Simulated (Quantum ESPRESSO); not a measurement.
# Au (P6_3/mmc) in Quantum ESPRESSO: single point with PBEsol

Aim: the single point of Au with PBEsol.

All numbers are computed with Quantum ESPRESSO 7.5; they aren't measurements. Logs are shortened: lines on timing, memory, paths and dates and some standing lists are left out, and cuts for length are marked.

## 1. The structure

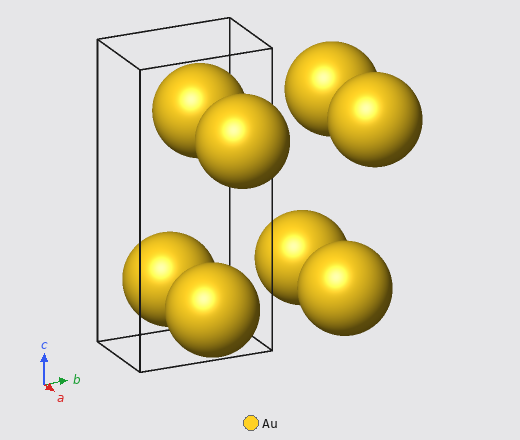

The structure, seen slightly off an axis (gold amber).

This isn't the form of Au at room conditions, which is fcc.

## 2. Single point, PBEsol

Contents of run.py:

```python
import numpy as np
from ase.calculators.espresso import Espresso, EspressoProfile
import spglib
from ase import Atoms
from ase.io import read

atoms = read('Au.cif')
cell, pos, num = spglib.standardize_cell((atoms.cell[:], atoms.get_scaled_positions(), atoms.numbers), to_primitive=True, symprec=1e-4)
atoms = Atoms(numbers=num, cell=cell, scaled_positions=pos, pbc=True)

input_data = {
    'control': {'calculation': 'scf', 'prefix': 'pwscf', 'outdir': './tmp', 'tprnfor': True, 'tstress': True, 'disk_io': 'nowf'},
    'system': {'ecutwfc': 45.0, 'ecutrho': 360.0, 'nbnd': 18, 'occupations': 'smearing', 'smearing': 'fd', 'degauss': 0.00367493},
    'electrons': {'conv_thr': 4e-10, 'electron_maxstep': 120, 'mixing_beta': 0.5},
}
pseudopotentials = {'Au': 'au_pbesol_v1.uspp.F.UPF'}
profile = EspressoProfile(command='mpirun -n 2 pw.x -nk 2', pseudo_dir='pseudo')
dft = Espresso(profile=profile, input_data=input_data, pseudopotentials=pseudopotentials, kpts=(11, 11, 6), koffset=(0, 0, 0))
atoms.calc = dft

print(f'energy {atoms.get_potential_energy():.8f} eV')
print('forces (eV/A)')
print(np.round(atoms.get_forces(), 6))
print('stress (eV/A^3, Voigt)')
print(np.round(atoms.get_stress(), 8))
print(f'Fermi level {dft.get_fermi_level():.4f} eV')
```

Contents of Au.cif:

```cif
data_Au
_cell_length_a 2.90000000
_cell_length_b 2.90000000
_cell_length_c 4.88000000
_cell_angle_alpha 90.00000000
_cell_angle_beta 90.00000000
_cell_angle_gamma 120.00000000
_space_group_name_H-M_alt 'P6_3/mmc'
_space_group_name_Hall '-P 6c 2c'
_space_group_IT_number 194
loop_
_space_group_symop_operation_xyz
'x,y,z'
'-x,-y,-z'
'x-y,x,z+1/2'
'-x+y,-x,-z+1/2'
'-y,x-y,z'
'y,-x+y,-z'
'-x,-y,z+1/2'
'x,y,-z+1/2'
'-x+y,-x,z'
'x-y,x,-z'
'y,-x+y,z+1/2'
'-y,x-y,-z+1/2'
'-y,-x,-z+1/2'
'y,x,z+1/2'
'-x,-x+y,-z'
'x,x-y,z'
'-x+y,y,-z+1/2'
'x-y,-y,z+1/2'
'y,x,-z'
'-y,-x,z'
'x,x-y,-z+1/2'
'-x,-x+y,z+1/2'
'x-y,-y,-z'
'-x+y,y,z'
loop_
_atom_site_label
_atom_site_type_symbol
_atom_site_symmetry_multiplicity
_atom_site_Wyckoff_symbol
_atom_site_fract_x
_atom_site_fract_y
_atom_site_fract_z
_atom_site_occupancy
Au1 Au 2 d 0.6666666667 0.3333333333 0.2500000000 1
```

Potentials or basis: GBRV 1.5 PBEsol.

Command:

```bash
> OMP_NUM_THREADS=1 python run.py
```

The program printed:

```text
energy -3122.47124732 eV
forces (eV/A)
[[ 0. -0.  0.]
 [ 0.  0.  0.]]
stress (eV/A^3, Voigt)
[ 0.0418129   0.0418129   0.04496401  0.          0.         -0.        ]
Fermi level 14.4412 eV
```

espresso.pwi:

```text
&CONTROL
   calculation      = 'scf'
   tstress          = .true.
   tprnfor          = .true.
   outdir           = './tmp'
   prefix           = 'pwscf'
   disk_io          = 'nowf'
   pseudo_dir       = 'pseudo'
/
&SYSTEM
   nbnd             = 18
   ecutwfc          = 45.0
   ecutrho          = 360.0
   occupations      = 'smearing'
   degauss          = 0.00367493
   smearing         = 'fd'
   ntyp             = 1
   nat              = 2
   ibrav            = 0
/
&ELECTRONS
   electron_maxstep = 120
   conv_thr         = 4e-10
   mixing_beta      = 0.5
/
&IONS
/
&CELL
/
&FCP
/
&RISM
/
ATOMIC_SPECIES
Au 196.966569 au_pbesol_v1.uspp.F.UPF

K_POINTS automatic
11 11 6  0 0 0

CELL_PARAMETERS angstrom
2.90000000000000 0.00000000000000 0.00000000000000
-1.45000000000000 2.51147367097487 0.00000000000000
0.00000000000000 0.00000000000000 4.88000000000000

ATOMIC_POSITIONS angstrom
Au 1.4500000000 0.8371578903 1.2200000000  
Au 0.0000000000 1.6743157806 3.6600000000
```

espresso.pwo:

```text
This program is part of the open-source Quantum ESPRESSO suite
     for quantum simulation of materials; please cite
         "P. Giannozzi et al., J. Phys.:Condens. Matter 21 395502 (2009);
         "P. Giannozzi et al., J. Phys.:Condens. Matter 29 465901 (2017);
         "P. Giannozzi et al., J. Chem. Phys. 152 154105 (2020);
     in publications or presentations arising from this work. More details at

Warning: card &CELL ignored
Warning: card &FCP ignored
Warning: card &RISM ignored

     Message from routine setup:
[... 7 lines left out ...]
     --------------------
     sticks:   dense  smooth     PW     G-vecs:    dense   smooth      PW
     Sum         745     367    121                27655     9825    1739

     Using Slab Decomposition

     bravais-lattice index     =            0
     lattice parameter (alat)  =       5.4802  a.u.
     unit-cell volume          =     239.8518 (a.u.)^3
     number of atoms/cell      =            2
     number of atomic types    =            1
     number of electrons       =        22.00
     number of Kohn-Sham states=           18
     kinetic-energy cutoff     =      45.0000  Ry
     charge density cutoff     =     360.0000  Ry
     scf convergence threshold =      4.0E-10
     mixing beta               =       0.5000
     number of iterations used =            8  plain     mixing
     Exchange-correlation= SLA  PW   PSX  PSC
                           (   1   4  10   8   0   0   0)

     celldm(1)=   5.480206  celldm(2)=   0.000000  celldm(3)=   0.000000
     celldm(4)=   0.000000  celldm(5)=   0.000000  celldm(6)=   0.000000

     crystal axes: (cart. coord. in units of alat)
               a(1) = (   1.000000   0.000000   0.000000 )
               a(2) = (  -0.500000   0.866025   0.000000 )
               a(3) = (   0.000000   0.000000   1.682759 )

     reciprocal axes: (cart. coord. in units 2 pi/alat)
               b(1) = (  1.000000  0.577350 -0.000000 )
               b(2) = (  0.000000  1.154701  0.000000 )
               b(3) = (  0.000000 -0.000000  0.594262 )

     PseudoPot. # 1 for Au read from file:
     au_pbesol_v1.uspp.F.UPF
     Pseudo is Ultrasoft + core correction, Zval = 11.0
     Generated by new atomic code, or converted to UPF format
     Using radial grid of  985 points,  7 beta functions with:
                l(1) =   0
                l(2) =   0
                l(3) =   1
                l(4) =   1
                l(5) =   2
                l(6) =   2
                l(7) =   3
     Q(r) pseudized with  6 coefficients,  rinner =    1.900   1.900   1.900
                                                       1.900   1.900   1.900
                                                       1.900

     atomic species   valence    mass     pseudopotential
     Au               11.00   196.96657     Au( 1.00)

     24 Sym. Ops., with inversion, found (12 have fractional translation)

   Cartesian axes

     site n.     atom                  positions (alat units)
         1        Au     tau(   1) = (   0.5000000   0.2886751   0.4206897  )
         2        Au     tau(   2) = (   0.0000000   0.5773503   1.2620690  )

     number of k points=    64  Fermi-Dirac smearing, width (Ry)=  0.0037
                       cart. coord. in units 2pi/alat
        k(    1) = (   0.0000000   0.0000000   0.0000000), wk =   0.0027548
        k(    2) = (   0.0000000   0.0000000   0.0990437), wk =   0.0055096
        k(    3) = (   0.0000000   0.0000000   0.1980874), wk =   0.0055096
        k(    4) = (   0.0000000   0.0000000  -0.2971311), wk =   0.0027548
        k(    5) = (   0.0000000   0.1049728   0.0000000), wk =   0.0165289
        k(    6) = (   0.0000000   0.1049728   0.0990437), wk =   0.0330579
[... 56 lines left out ...]
        k(   63) = (   0.2727273   0.5773503   0.1980874), wk =   0.0330579
        k(   64) = (   0.2727273   0.5773503  -0.2971311), wk =   0.0165289

     Dense  grid:    27655 G-vectors     FFT dimensions: (  36,  36,  60)

     Smooth grid:     9825 G-vectors     FFT dimensions: (  24,  24,  40)

     Initial potential from superposition of free atoms

     starting charge      21.9998, renormalised to      22.0000
     Starting wfcs are   18 randomized atomic wfcs

     Self-consistent Calculation

     iteration #  1     ecut=    45.00 Ry     beta= 0.50
     Davidson diagonalization with overlap
     ethr =  1.00E-02,  avg # of iterations =  4.9

     Threshold (ethr) on eigenvalues was too large:
     Diagonalizing with lowered threshold

     Davidson diagonalization with overlap
     ethr =  6.72E-04,  avg # of iterations =  1.2

     total energy              =    -229.45646279 Ry
     estimated scf accuracy    <       0.14966892 Ry
[... 57 lines left out ...]
     iteration # 10     ecut=    45.00 Ry     beta= 0.50
     Davidson diagonalization with overlap
     ethr =  1.90E-12,  avg # of iterations =  2.0

     End of self-consistent calculation

          k = 0.0000 0.0000 0.0000 (  1237 PWs)   bands (ev):

     5.0126   7.4405   9.8484  10.1277  10.1277  10.4158  10.4158  11.0794
    11.0794  12.3462  12.3462  13.4540  16.9290  29.1222  30.1608  31.2677
    32.5528  32.5530
[... 375 lines left out ...]
     8.7353   8.7353   9.4431   9.4431  10.0993  10.0993  11.0174  11.0174
    12.4215  12.4215  18.0910  18.0910  18.8131  18.8131  21.6148  21.6148
    29.6195  29.6195

     the Fermi energy is    14.4412 ev

!    total energy              =    -229.49742378 Ry
     estimated scf accuracy    <          7.0E-12 Ry
     smearing contrib. (-TS)   =      -0.00062984 Ry
     internal energy E=F+TS    =    -229.49679394 Ry

     The total energy is F=E-TS. E is the sum of the following terms:
     one-electron contribution =      18.53964978 Ry
     hartree contribution      =      17.57095410 Ry
     xc contribution           =    -123.89240248 Ry
     ewald contribution        =    -141.71499534 Ry

     convergence has been achieved in  10 iterations

     Forces acting on atoms (cartesian axes, Ry/au):

     atom    1 type  1   force =     0.00000000   -0.00000000    0.00000000
     atom    2 type  1   force =     0.00000000    0.00000000    0.00000000

     Total force =     0.000000     Total SCF correction =     0.000000

     Computing stress (Cartesian axis) and pressure

          total   stress  (Ry/bohr**3)                   (kbar)     P=      -68.67
  -0.00045540   0.00000000  -0.00000000          -66.99        0.00       -0.00
   0.00000000  -0.00045540  -0.00000000            0.00      -66.99       -0.00
   0.00000000   0.00000000  -0.00048972            0.00        0.00      -72.04

=------------------------------------------------------------------------------=
   JOB DONE.
=------------------------------------------------------------------------------=
```

Wall time 16 s (2 MPI ranks of Arm Neoverse V2, shared host); peak memory 0.3 GiB.

What came out:

```yaml
Free_energy: -3122.4715 eV
Pressure: -6.9 GPa
Band_gap_on_the_k_mesh: none (metal or under the smearing width)
```

Stress tensor (GPa, compression positive):
```
-6.70  0.00  0.00
 0.00 -6.70  0.00
 0.00  0.00 -7.20
```

Levels at points of the mesh, in eV from the Fermi level:
```
            k point  band 7  band 8  band 9  band 10  band 11  band 12  band 13  band 14  band 15  band 16
 (0.00, 0.00, 0.00)   -4.03   -3.36   -3.36    -2.09    -2.09    -0.99     2.49    14.68    15.72    16.83
(0.00, 0.00, -0.50)   -4.35   -4.35   -2.52    -2.52    -2.52    -2.52    10.31    10.31    14.96    14.96
```

The run has no spin-orbit coupling, so splittings on Au are missing.
